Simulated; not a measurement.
# Geometry relaxation, with input and output: Al (part 1 of 2)

Al (slab, 6 atoms in the cell), computed with DFT PBEsol, scalar-relativistic, plane waves, PAW, no spin polarisation.

The structure derives from an entry of the Crystallography Open Database. The input holds or restrains some coordinates. It belongs to a series of runs on one base structure; here: clean slab, lower half held. Figures and captions count atoms from 1; the log counts them from 0 in places.

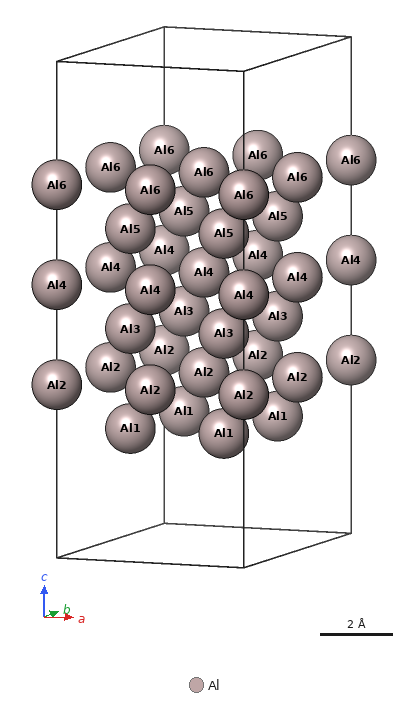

Fig. 1: The input geometry (spheres-only view of the 2 × 2 repeat of the cell, with the vacuum cut short, seen slightly off an axis; atoms are numbered from 1 in the order of the input).

## The input
```yaml
crystal:
  lattice:
    - [2.8394270062, 0.0, 0.0]
    - [0.0, 4.0155561815, 0.0]
    - [0.0, 0.0, 24.0985675155]
  atoms:
    - { symbol: Al, position: [0.5, 0.5, 0.3527180607] }
    - { symbol: Al, position: [0.0, 0.0, 0.4116308364] }
    - { symbol: Al, position: [0.5, 0.5, 0.4705436121] }
    - { symbol: Al, position: [0.0, 0.0, 0.5294563879] }
    - { symbol: Al, position: [0.5, 0.5, 0.5883691636] }
    - { symbol: Al, position: [0.0, 0.0, 0.6472819393] }
basis:
  ecutwfc: 420
kpoints:
  mp_grid: { grid: [10, 7, 1] }
hamiltonian:
  xc: pbesol
scf:
  occupations: { method: gaussian, width: 0.1 }
output:
  forces: true
  eigenvalues: true
  write_density: true
  write_potential: true
  elf: true
  volumetric_format: npy
relax:
  adjacent_minimum: "off"
  f_tol: 0.03
  max_steps: 70
  constraints: [{ sites: [0, 1, 2] }]
efield:
  axis: 3
  dipole_correction: true
  ramp_width: 0.04
```

Machine: 1 thread of Intel Xeon @ 2.50GHz (Skylake/Cascade Lake), 189 GiB of memory available, shared host.

Launched with:
```bash
dft run input.yaml --threads 1 --pin off --max-ram 2560MiB --backend cpu --events-out ev --progress --plain --runs-dir out
```

## Output
```
Engine: dft, x86_64-unknown-linux-gnu
Pseudopotentials: kind: paw
Pseudopotential: Al, paw, valence charge 3, recommended cutoff 420 eV (normal), Al.paw
Functional definition: PBEsol
  exchange = pbesol_x
  correlation = pbesol_c
Crystal: 6 atoms, lattice volume = 274.769 Å³
Basis set: ecut = 420 eV, 5405 PW (Γ), exchange–correlation on 40×54×324 points (8 copies of the dense FFT grid, shifted against one another)
Bands: 15, of which v1, the nominal top of the filled ones, is band 9 counted from 1 (8 counted from 0)
Symmetry: 4 space group operations
k-points: 24 of 70
Non-local potential: Al, projectors of the file, l = 0: 2, l = 1: 2, l = 2: 1
PAW form: soft (Blöchl's): semilocal exchange-correlation on the pseudo side does not see the compensation charge
PAW frozen core: Al, regenerated for the run's functional, and the local potential with it (the file was generated under x = pbe(κ = 0.804, μ = 0.2195149727645171), c = pbe(β = 0.06672455060314922))
PAW one-centre angular grid: Al, 110 points (default); XC on 64 Gauss nodes
Initial density: superposition of atomic densities (neutral atoms: chi_scale 0, normalization atom), corrected by the library's trained network
Initial wavefunctions: pseudopotential atomic-orbital guess
Functional: x = pbesol(κ = 0.804, μ = 0.12345679012345678), c = pbesol(β = 0.046)
SCF iter   1: F=—  HF=-3145.550050 eV  |F-HF|=—  |Δ(HF+E_count)|=         —  Δρ=1.78e-3  dr2=3.14e-2  ethr=1.77e-3  p=0.000 e·Å  D=6.31e-14 V/Å  ΔV_dip=-0.00 eV  dr2_dipole=6.35e-7  V_vac-E_F(+/−)=4.02/4.02 eV  ⟨swp⟩=9.3  Hψ=2843  notcnv=0
efield: sawtooth ramp at fractional position 0.9800 (placed from the atoms, in the widest stretch of the axis that holds none; the zero of the levels goes with the place), width 0.0400; the density the first Hamiltonian is built on has a dipole p = 0.000 e·Å; the dipole correction subtracts the counter field D = 6.31e-14 V/Å, which shifts the + side's vacuum level by -0.00 eV against the − side's; the planar-averaged density in the ramp window peaks in size at 7.8e-6 e/Å³
preconditioner: auto → LDOS  [metal: Δε(μ)=0.049 eV  Ē_g=6.267 eV  σ=0.100 eV  W_gap=0.27  n_scr=22 (ndim 8)  ℏωp=9.5 eV  f_vac=0.514  D(μ)=4.28/eV (n_scr^D=22)  β→1.0]
SCF iter   2: F=—  HF=-3145.545343 eV  |F-HF|=—  |Δ(HF+E_count)|=   4.71e-3  Δρ=7.16e-4  dr2=2.10e-3  ethr=1.74e-4  p=0.000 e·Å  D=2.76e-5 V/Å  ΔV_dip=-0.00 eV  dr2_dipole=5.69e-7  V_vac-E_F(+/−)=3.98/3.98 eV  ⟨swp⟩=2.6  Hψ=721  notcnv=0  defer=10
SCF iter   3: F=—  HF=-3145.545541 eV  |F-HF|=—  |Δ(HF+E_count)|=   1.99e-4  Δρ=2.17e-4  dr2=5.34e-4  ethr=1.17e-5  p=0.000 e·Å  D=1.44e-6 V/Å  ΔV_dip=-0.00 eV  dr2_dipole=5.49e-8  V_vac-E_F(+/−)=3.97/3.97 eV  ⟨swp⟩=2.2  Hψ=545  notcnv=0  defer=10
SCF iter   4: F=—  HF=-3145.545488 eV  |F-HF|=—  |Δ(HF+E_count)|=   5.31e-5  Δρ=8.26e-5  dr2=7.92e-5  ethr=2.97e-6  p=-0.000 e·Å  D=-3.83e-7 V/Å  ΔV_dip=0.00 eV  dr2_dipole=8.55e-9  V_vac-E_F(+/−)=3.96/3.96 eV  ⟨swp⟩=2.5  Hψ=530  notcnv=0  defer=10
iter 5 did not close the SCF: its close was put off for the readings that it lacked (scf_convergence_deferred on its scf_iter line)
SCF iter   5: F=-3145.545477 eV  HF=-3145.545479 eV  |F-HF|=2.63e-6  |Δ(HF+E_count)|=   8.85e-6  Δρ=2.08e-5  dr2=5.75e-6  ethr=4.40e-7  p=-0.000 e·Å  D=-5.53e-7 V/Å  ΔV_dip=0.00 eV  dr2_dipole=5.96e-12  V_vac-E_F(+/−)=3.95/3.95 eV  ⟨swp⟩=2.4  Hψ=517  notcnv=0  defer=10
SCF iter   6: F=-3145.545479 eV  HF=-3145.545480 eV  |F-HF|=1.26e-7  |Δ(HF+E_count)|=   2.42e-7  Δρ=4.39e-6  dr2=3.05e-7  ethr=3.19e-8  p=-0.000 e·Å  D=-1.76e-7 V/Å  ΔV_dip=0.00 eV  dr2_dipole=3.73e-10  V_vac-E_F(+/−)=3.95/3.95 eV  ⟨swp⟩=17.1  Hψ=3744  notcnv=0
SCF 1 converged in 6 iterations: F = -3145.545479 eV  dr2 = 3.05e-7
  greatest PAW one-centre occupation: 0.490 electrons in one spin orbital (limit 2), on the Al atom at site 0 (counted from 0), in its partial waves of l = 0
relax step   1: F+E_penalty+E_count = -3145.54547949 eV  Δ(F+E_penalty+E_count) = +0.000e0 eV  max|allowed force component| = 2.857e-1 eV/Å  Δτ_max = 0.0000 Å  (6 SCF iters, dr2 threshold 2.25e-5 eV, accepted)
Initial density: handed on by an earlier stage of this run
Initial wavefunctions: those handed on with the density
iter 1 solved again at ethr=1.54e-4 eV; its pass at ethr=3.10e-3 eV (dr2=2.77e-2 eV) is discarded
SCF iter   1: F=—  HF=-3145.574190 eV  |F-HF|=—  |Δ(HF+E_count)|=         —  Δρ=1.51e-3  dr2=3.64e-2  ethr=1.54e-4  p=-0.000 e·Å  D=-1.75e-7 V/Å  ΔV_dip=0.00 eV  dr2_dipole=1.24e-3  V_vac-E_F(+/−)=3.96/3.96 eV  ⟨swp⟩=2.4  Hψ=2010  notcnv=0  defer=25
efield: sawtooth ramp at fractional position 0.9800 (handed on by an earlier solve), width 0.0400; the density the first Hamiltonian is built on has a dipole p = -0.000 e·Å; the dipole correction subtracts the counter field D = -1.75e-7 V/Å, which shifts the + side's vacuum level by +0.00 eV against the − side's; the planar-averaged density in the ramp window peaks in size at 1.4e-7 e/Å³
eigensolver tolerance schedule calibrated: the retry pair's looser diagonalisation under-reported the residual by θ = 0.24 (0.18/decade); ethr = c·dr2/N_el runs at the constant in force after the calibration composes with the one it found (an armed cap, an earlier calibration), c = 3.0e-2
preconditioner: auto → LDOS  [metal: Δε(μ)=0.011 eV  Ē_g=6.303 eV  σ=0.100 eV  W_gap=0.06  n_scr=22 (ndim 8)  ℏωp=9.5 eV  f_vac=0.518  D(μ)=4.18/eV (n_scr^D=22)  β→1.0]
SCF iter   2: F=—  HF=-3145.569522 eV  |F-HF|=—  |Δ(HF+E_count)|=   4.67e-3  Δρ=7.78e-4  dr2=3.81e-3  ethr=6.00e-5  p=0.001 e·Å  D=8.73e-4 V/Å  ΔV_dip=-0.02 eV  dr2_dipole=6.80e-5  V_vac-E_F(+/−)=3.90/3.93 eV  ⟨swp⟩=2.5  Hψ=592  notcnv=0  defer=25
SCF iter   3: F=—  HF=-3145.569208 eV  |F-HF|=—  |Δ(HF+E_count)|=   3.14e-4  Δρ=1.50e-4  dr2=5.12e-4  ethr=6.28e-6  p=0.000 e·Å  D=1.98e-4 V/Å  ΔV_dip=-0.00 eV  dr2_dipole=1.99e-5  V_vac-E_F(+/−)=3.92/3.92 eV  ⟨swp⟩=2.1  Hψ=606  notcnv=0  defer=24
SCF iter   4: F=—  HF=-3145.569171 eV  |F-HF|=—  |Δ(HF+E_count)|=   3.68e-5  Δρ=3.78e-5  dr2=5.40e-5  ethr=8.43e-7  p=0.000 e·Å  D=2.86e-4 V/Å  ΔV_dip=-0.01 eV  dr2_dipole=5.05e-6  V_vac-E_F(+/−)=3.91/3.92 eV  ⟨swp⟩=2.5  Hψ=566  notcnv=0  defer=24
iter 5 did not close the SCF: its close was put off until two iterations running show no level that it waits for move by more than its bar (scf_convergence_deferred on its scf_iter line)
SCF iter   5: F=-3145.569167 eV  HF=-3145.569169 eV  |F-HF|=1.87e-6  |Δ(HF+E_count)|=   2.07e-6  Δρ=1.04e-5  dr2=2.36e-6  ethr=8.41e-9  p=0.000 e·Å  D=3.12e-4 V/Å  ΔV_dip=-0.01 eV  dr2_dipole=3.68e-7  V_vac-E_F(+/−)=3.91/3.92 eV  ⟨swp⟩=17.7  Hψ=3738  notcnv=0
SCF iter   6: F=-3145.569169 eV  HF=-3145.569169 eV  |F-HF|=9.65e-8  |Δ(HF+E_count)|=   1.79e-7  Δρ=3.24e-6  dr2=1.91e-7  ethr=3.88e-9  p=0.000 e·Å  D=3.26e-4 V/Å  ΔV_dip=-0.01 eV  dr2_dipole=3.32e-8  V_vac-E_F(+/−)=3.91/3.92 eV  ⟨swp⟩=10.5  Hψ=2861  notcnv=0
SCF 2 converged in 6 iterations: F = -3145.569169 eV  dr2 = 1.91e-7
relax step   2: F+E_penalty+E_count = -3145.56916912 eV  Δ(F+E_penalty+E_count) = -2.369e-2 eV  max|allowed force component| = 6.906e-2 eV/Å  Δτ_max = 0.1116 Å  (6 SCF iters, dr2 threshold 5.10e-6 eV, accepted)
SCF iter   1: F=—  HF=-3145.573123 eV  |F-HF|=—  |Δ(HF+E_count)|=         —  Δρ=8.83e-4  dr2=2.33e-2  ethr=5.93e-4  p=0.000 e·Å  D=3.26e-4 V/Å  ΔV_dip=-0.01 eV  dr2_dipole=1.64e-3  V_vac-E_F(+/−)=3.92/3.93 eV  ⟨swp⟩=2.8  Hψ=1120  notcnv=0  defer=25
efield: sawtooth ramp at fractional position 0.9800 (handed on by an earlier solve), width 0.0400; the density the first Hamiltonian is built on has a dipole p = 0.000 e·Å; the dipole correction subtracts the counter field D = 3.26e-4 V/Å, which shifts the + side's vacuum level by -0.01 eV against the − side's; the planar-averaged density in the ramp window peaks in size at 5.2e-8 e/Å³
preconditioner: auto → LDOS  [metal: Δε(μ)=0.048 eV  Ē_g=6.318 eV  σ=0.100 eV  W_gap=0.27  n_scr=22 (ndim 8)  ℏωp=9.5 eV  f_vac=0.520  D(μ)=3.52/eV (n_scr^D=10)  β→1.0]
SCF iter   2: F=—  HF=-3145.571015 eV  |F-HF|=—  |Δ(HF+E_count)|=   2.11e-3  Δρ=2.88e-4  dr2=5.76e-4  ethr=1.30e-4  p=0.001 e·Å  D=8.75e-4 V/Å  ΔV_dip=-0.02 eV  dr2_dipole=4.92e-5  V_vac-E_F(+/−)=3.89/3.92 eV  ⟨swp⟩=1.3  Hψ=567  notcnv=0  defer=25
SCF iter   3: F=—  HF=-3145.570839 eV  |F-HF|=—  |Δ(HF+E_count)|=   1.76e-4  Δρ=8.62e-5  dr2=1.70e-4  ethr=3.20e-6  p=0.001 e·Å  D=5.17e-4 V/Å  ΔV_dip=-0.01 eV  dr2_dipole=6.16e-8  V_vac-E_F(+/−)=3.90/3.91 eV  ⟨swp⟩=2.0  Hψ=566  notcnv=0  defer=25
SCF iter   4: F=—  HF=-3145.570833 eV  |F-HF|=—  |Δ(HF+E_count)|=   5.72e-6  Δρ=1.51e-5  dr2=3.74e-6  ethr=9.44e-7  p=0.001 e·Å  D=5.31e-4 V/Å  ΔV_dip=-0.01 eV  dr2_dipole=3.53e-8  V_vac-E_F(+/−)=3.90/3.91 eV  ⟨swp⟩=1.4  Hψ=372  notcnv=0  defer=25
SCF iter   5: F=—  HF=-3145.570898 eV  |F-HF|=—  |Δ(HF+E_count)|=   6.46e-5  Δρ=6.55e-6  dr2=1.10e-6  ethr=2.08e-8  p=0.001 e·Å  D=5.02e-4 V/Å  ΔV_dip=-0.01 eV  dr2_dipole=5.21e-8  V_vac-E_F(+/−)=3.90/3.91 eV  ⟨swp⟩=2.3  Hψ=549  notcnv=0  defer=25
SCF iter   6: F=-3145.570898 eV  HF=-3145.570898 eV  |F-HF|=3.69e-9  |Δ(HF+E_count)|=   2.39e-8  Δρ=1.78e-6  dr2=3.76e-8  ethr=5.56e-10  p=0.001 e·Å  D=4.87e-4 V/Å  ΔV_dip=-0.01 eV  dr2_dipole=1.42e-10  V_vac-E_F(+/−)=3.90/3.91 eV  ⟨swp⟩=16.2  Hψ=3357  notcnv=0
SCF 3 converged in 6 iterations: F = -3145.570898 eV  dr2 = 3.76e-8
relax step   3: F+E_penalty+E_count = -3145.57089752 eV  Δ(F+E_penalty+E_count) = -1.728e-3 eV  max|allowed force component| = 3.441e-2 eV/Å  Δτ_max = 0.0480 Å  (6 SCF iters, accepted)
SCF iter   1: F=—  HF=-3145.570986 eV  |F-HF|=—  |Δ(HF+E_count)|=         —  Δρ=1.31e-4  dr2=3.28e-4  ethr=1.94e-5  p=0.001 e·Å  D=4.87e-4 V/Å  ΔV_dip=-0.01 eV  dr2_dipole=4.34e-6  V_vac-E_F(+/−)=3.90/3.91 eV  ⟨swp⟩=2.1  Hψ=1032  notcnv=0  defer=19
efield: sawtooth ramp at fractional position 0.9800 (handed on by an earlier solve), width 0.0400; the density the first Hamiltonian is built on has a dipole p = 0.001 e·Å; the dipole correction subtracts the counter field D = 4.87e-4 V/Å, which shifts the + side's vacuum level by -0.01 eV against the − side's; the planar-averaged density in the ramp window peaks in size at 9.9e-8 e/Å³
preconditioner: auto → LDOS  [metal: Δε(μ)=0.029 eV  Ē_g=6.311 eV  σ=0.100 eV  W_gap=0.16  n_scr=22 (ndim 8)  ℏωp=9.5 eV  f_vac=0.520  D(μ)=3.77/eV (n_scr^D=14)  β→1.0]
SCF iter   2: F=—  HF=-3145.570927 eV  |F-HF|=—  |Δ(HF+E_count)|=   5.97e-5  Δρ=6.15e-5  dr2=3.23e-5  ethr=1.82e-6  p=0.001 e·Å  D=4.81e-4 V/Å  ΔV_dip=-0.01 eV  dr2_dipole=7.30e-6  V_vac-E_F(+/−)=3.90/3.91 eV  ⟨swp⟩=2.2  Hψ=723  notcnv=0  defer=22
SCF iter   3: F=—  HF=-3145.570997 eV  |F-HF|=—  |Δ(HF+E_count)|=   7.01e-5  Δρ=2.09e-5  dr2=5.90e-6  ethr=1.79e-7  p=0.001 e·Å  D=3.98e-4 V/Å  ΔV_dip=-0.01 eV  dr2_dipole=1.84e-8  V_vac-E_F(+/−)=3.90/3.91 eV  ⟨swp⟩=2.5  Hψ=554  notcnv=0  defer=22
SCF iter   4: F=—  HF=-3145.570997 eV  |F-HF|=—  |Δ(HF+E_count)|=   4.43e-8  Δρ=4.18e-6  dr2=1.73e-7  ethr=3.28e-8  p=0.001 e·Å  D=3.95e-4 V/Å  ΔV_dip=-0.01 eV  dr2_dipole=2.54e-8  V_vac-E_F(+/−)=3.90/3.91 eV  ⟨swp⟩=2.3  Hψ=530  notcnv=0  defer=21
SCF iter   5: F=-3145.570997 eV  HF=-3145.570997 eV  |F-HF|=1.24e-8  |Δ(HF+E_count)|=   8.67e-9  Δρ=1.32e-6  dr2=1.94e-8  ethr=5.56e-10  p=0.001 e·Å  D=3.87e-4 V/Å  ΔV_dip=-0.01 eV  dr2_dipole=3.79e-9  V_vac-E_F(+/−)=3.90/3.91 eV  ⟨swp⟩=15.2  Hψ=3121  notcnv=0
SCF 4 converged in 5 iterations: F = -3145.570997 eV  dr2 = 1.94e-8
relax step   4: F+E_penalty+E_count = -3145.57099675 eV  Δ(F+E_penalty+E_count) = -9.923e-5 eV  max|allowed force component| = 9.071e-3 eV/Å  Δτ_max = 0.0053 Å  (5 SCF iters, accepted)
```

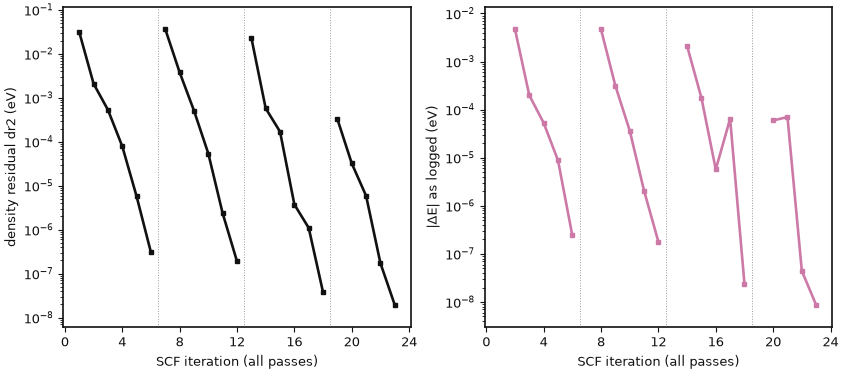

Fig. 2: Convergence of the self-consistent field: density residual dr2 and size of the energy change against the SCF iteration. The dotted lines part the SCF passes of the relaxation: geometry steps, rejected trials and re-solves on a re-selected basis. The passes take 6, 6, 6 and 5 iterations.

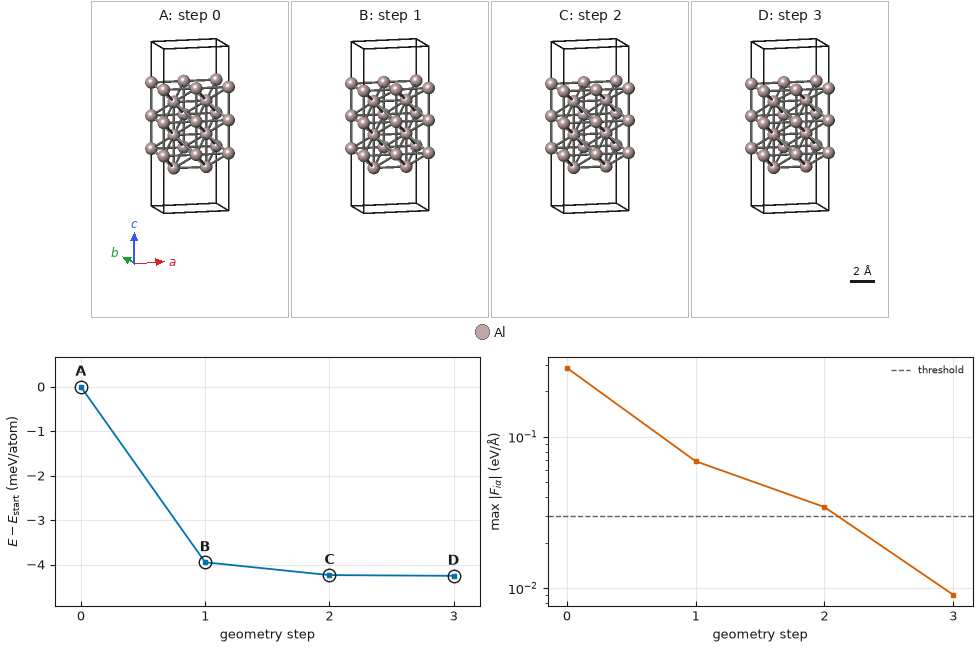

Fig. 3: Frames of the restrained relaxation (ball-and-stick view of the 2 × 1 repeat of the cell, with the vacuum cut short, seen slightly off an axis) above the curves, on which the letters mark them (the first geometry is step 0 here and step 1 in the log).
